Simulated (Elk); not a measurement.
Read the following structure.

```
CELL_PARAMETERS angstrom
3.53600 0.00000 0.00000
-1.76800 3.06227 0.00000
0.00000 0.00000 6.00400
ATOMIC_POSITIONS crystal
Ti 0.00000 0.00000 0.00000
Se 0.33333 0.66667 0.25520
Se 0.66667 0.33333 0.74480
```

What does this file describe?

Answer. The compound is TiSe₂. Space group P-3m1 (No. 164), lattice primitive hexagonal. Prototype: cadmium iodide (CdI₂, 1T) type. Cell content: 1 Ti, 2 Se, that is 1 formula unit. The polyhedra are TiSe6 octahedra; they share edges. Ti bonds to six Se in an octahedral arrangement at 2.55 Å. Around each Se lie three Ti in a trigonal pyramidal arrangement at 2.55 Å. The bonds build TiSe2 layers parallel to (001).

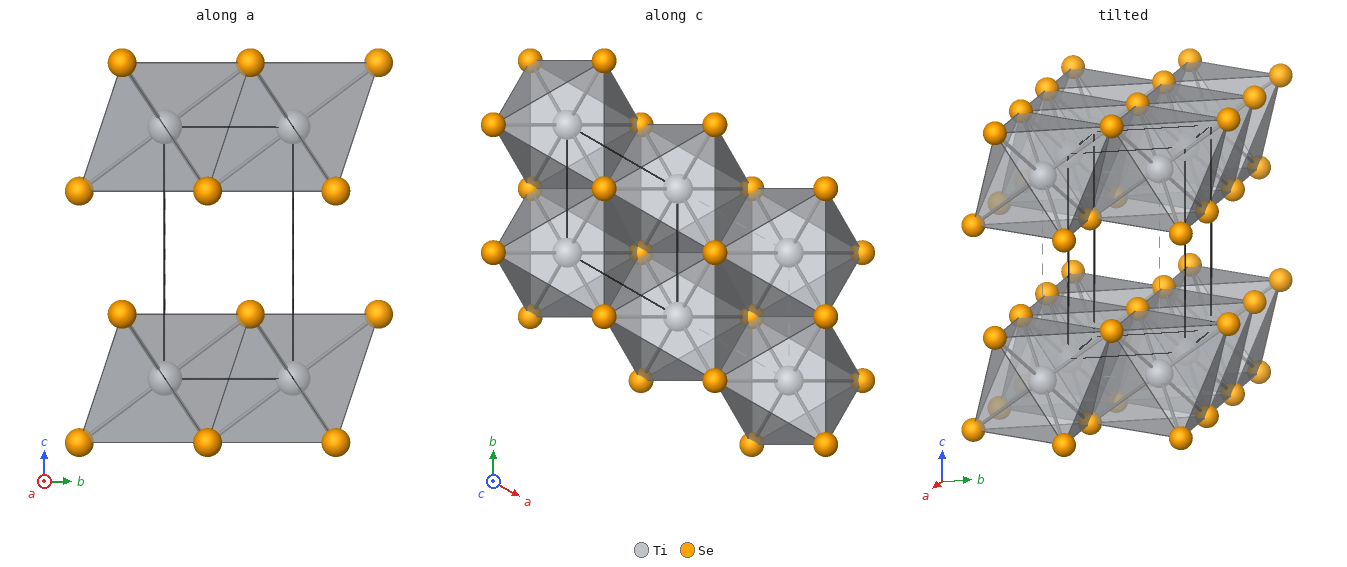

Shown here is a polyhedral view of the crystal, taken along the a axis, along the c axis and slightly off an axis. A 2×1×1 array of cells is drawn; the conventional unit cell has the solid edges. Some atoms of the next cells are drawn as well. Colours: titanium light grey, selenium orange.

The cell started as an entry, possibly a prediction, of the Crystallography Open Database. Earlier steps of the study may have refined or changed the cell and positions. It was run through Elk as a DFT input.

Time and hardware: the Elk run behind this (3 atoms in its input) took 6.6 min of wall time on one thread of Intel Xeon 6975P-C (Granite Rapids). Command: `OMP_NUM_THREADS=1 elk`. The host was shared, so the time is rough.
